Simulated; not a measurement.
Start from this file.

```
Al Ga N
1.0
     4.47169    0.00000    0.00000
     0.00000    4.47169    0.00000
     0.00000    0.00000    4.47169
Al Ga N
1 3 4
Direct
  0.00000 0.00000 0.00000
  0.50000 0.50000 0.00000
  0.50000 0.00000 0.50000
  0.00000 0.50000 0.50000
  0.75571 0.75571 0.24429
  0.75571 0.24429 0.75571
  0.24429 0.75571 0.75571
  0.24429 0.24429 0.24429
```

What does this file describe?

Answer. The structure is one of AlGa3N4. It belongs to space group P-43m (No. 215) and has a primitive cubic lattice. Atoms per cell: 8 (1 Al, 3 Ga, 4 N). The polyhedra are GaN4 tetrahedra; they share corners. Each Al atom is coordinated by four N in a tetrahedral arrangement at 1.89 Å. Ga is linked to four N in a tetrahedral arrangement at 1.95 Å. N is linked to three Ga and one Al in a tetrahedral arrangement (1.95 Å to Ga, 1.89 Å to Al). The bonds build a three-dimensional framework.

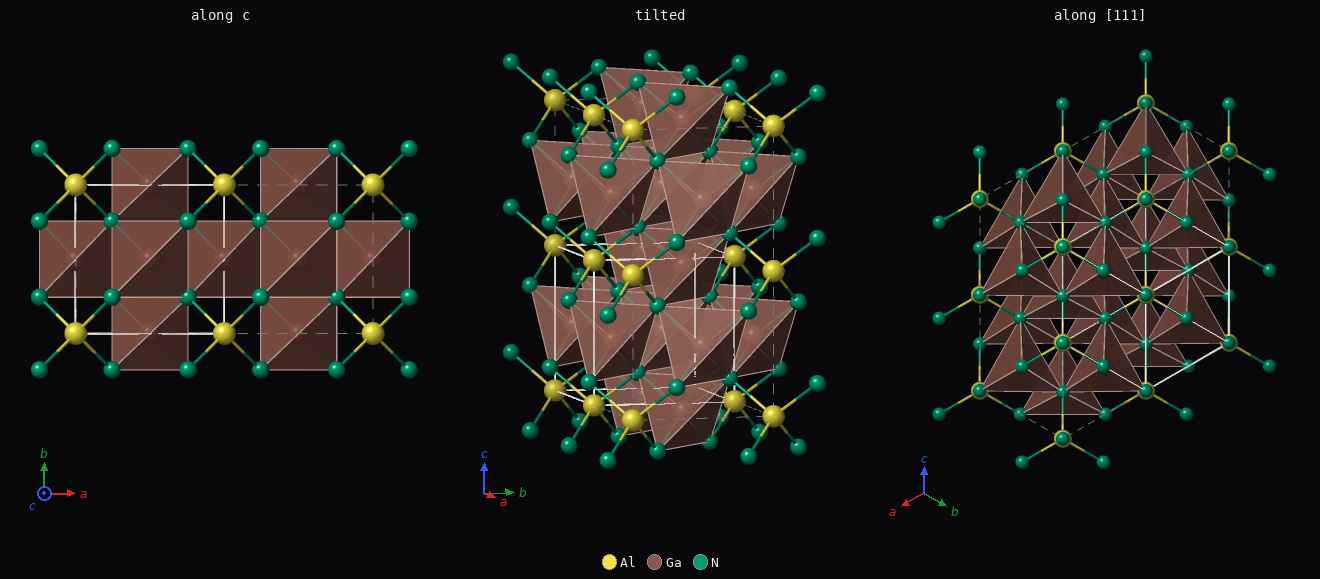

Crystal structure, polyhedral style, seen along the c axis, slightly off an axis and along [111]. Solid lines give the conventional unit cell, repeated here 2×1×2 times. Some atoms of the next cells are drawn as well.

The model was built from a structure listed in the Materials Project. Earlier steps of the study may have refined or changed the cell and positions. A calculation with the program used it as input.

At this level of theory the cell isn't at rest (compressed, at 5 GPa), so its distances can differ from those at equilibrium, the more so the softer the solid.

Run time: the PBE single point behind this (16 atoms in its input) took 1.6 s on 4 threads (processor not recorded). Launch command: `dft run input.yaml --threads 4 --pin off --max-ram 5120MiB --backend cpu --events-out ev --progress --plain --runs-dir out`. The program was a development build.
